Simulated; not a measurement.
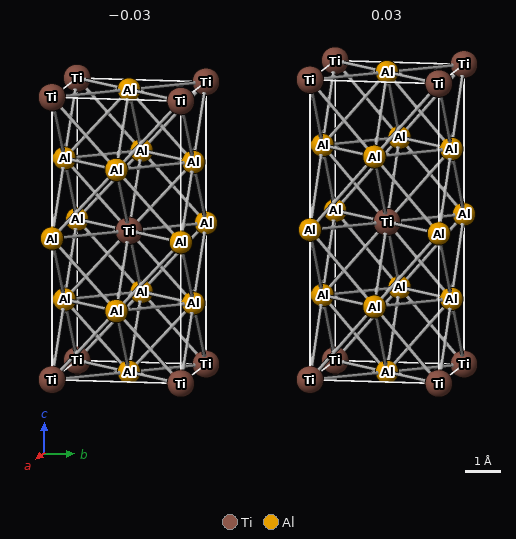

A crystal of TiAl3 (set up in I4/mmm), under strain along c alone (the other axes held, atoms fixed by symmetry), with energies (extrapolated to zero smearing) counted from the relaxed crystal, which is the row at zero. The picture shows the first and the last member. The picture is a ball-and-stick view of the cell of the calculation, seen slightly off an axis.

Computed with an electronic-structure code: DFT PBE, scalar-relativistic, plane waves, PAW. (plane-wave cutoff 420 eV; k-point mesh 10 × 10 × 4; occupations gaussian; smearing width 0.1 eV; no spin polarisation)

```csv
strain,energy (meV/atom),a (Å),c (Å)
−0.03,10.70,3.845,8.364
−0.02,4.74,3.845,8.450
−0.01,1.20,3.845,8.537
0.0,0.00,3.845,8.623
0.01,?,?,?
0.02,4.13,3.845,8.795
0.03,9.19,3.845,8.881
```

Q: Fill in the missing row.

A: A parabola through three neighbouring rows (0.0, 0.02, 0.03) gives, with Lagrange weights, (0.3333)(0.00) + (1.0000)(4.13) + (−0.3333)(9.19) = 1.07 meV/atom. The calculation gives 1.02 meV/atom (a = 3.845 Å, c = 8.709 Å). The estimate is 0.05 meV/atom too high. From the first member to the last: Al–Ti 2.841 → 2.937 Å, Al–Al 2.841 → 2.937 Å.

The whole series:

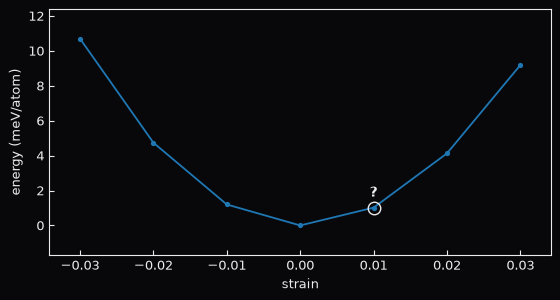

Time and hardware: 7 of the runs behind this (PBE single point; inputs of 8 atoms) needed 7 to 17 s of wall time each (median 12 s), on one thread of Arm Neoverse V2 or Intel Xeon 6975P-C (Granite Rapids). Launch command: `dft run input.yaml --threads 1 --pin off --max-ram 2560MiB --backend cpu --events-out ev --progress --plain --runs-dir out`. The hosts were shared, and the program was a development build.
